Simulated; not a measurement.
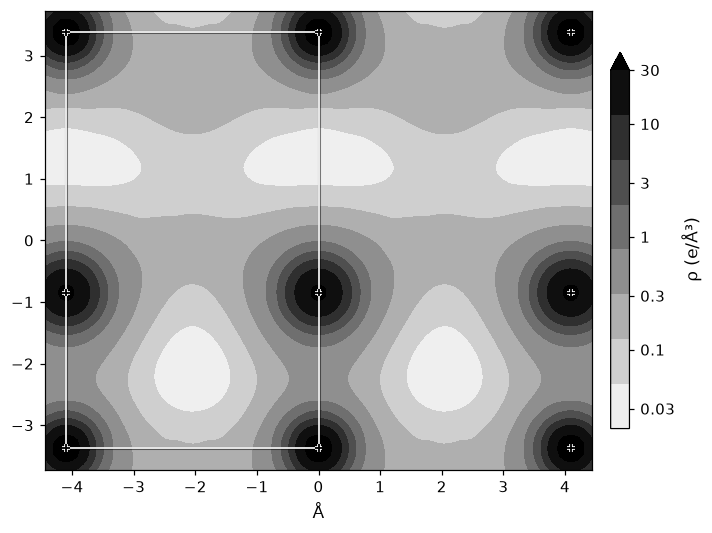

The valence charge density (pseudo) on a plane through atoms (crosses mark nuclei in the plane).

Method: DFT, PBE, plane waves, PAW.

Candidates:
A. HfO2, a = 3.58 Å, b = 3.58 Å, c = 5.32 Å, α = 90.00°, β = 90.00°, γ = 90.00°. Space group I4/mmm; started from the measured structure prototype, which need not be the ambient phase; changed on purpose from its base cell (uniaxial x strain +5.2%); computed pressure about −6 GPa in this cell.
B. GaAs, a = 4.09 Å, b = 4.09 Å, c = 6.75 Å, α = 90.00°, β = 90.00°, γ = 120.00°. Space group P6₃mc; started from the wurtzite prototype, which need not be the ambient phase; changed on purpose from its base cell (hydrostatic strain +2.5%).
C. Bi2Te2Se, a = 4.20 Å, b = 4.30 Å, c = 10.56 Å, α = 78.61°, β = 78.71°, γ = 62.34°. Space group P-1; a structure from a database of computed crystals, not necessarily the ambient phase; started from the database structure prototype, which need not be the ambient phase; changed on purpose from its base cell (shear xy strain +5.4%).

Q: Which candidate gave the map?

A: Candidate B: GaAs on the (100) plane of the conventional cell, which holds Ga and As. Ga–As (2.53 Å): ρ is about 0.43 e/Å³ halfway.

Time and hardware: 3 timed runs behind this (PBE single point; inputs of 3 to 5 atoms) took 1.2 to 36 s of wall time each, on 4 threads of Arm Neoverse V1 or Arm Neoverse V2. Launch command: `dft run input.yaml --threads 4 --pin off --max-ram 4608MiB --backend cpu --events-out ev --progress --plain --runs-dir out`. The hosts were shared with other jobs. The program was a development build.
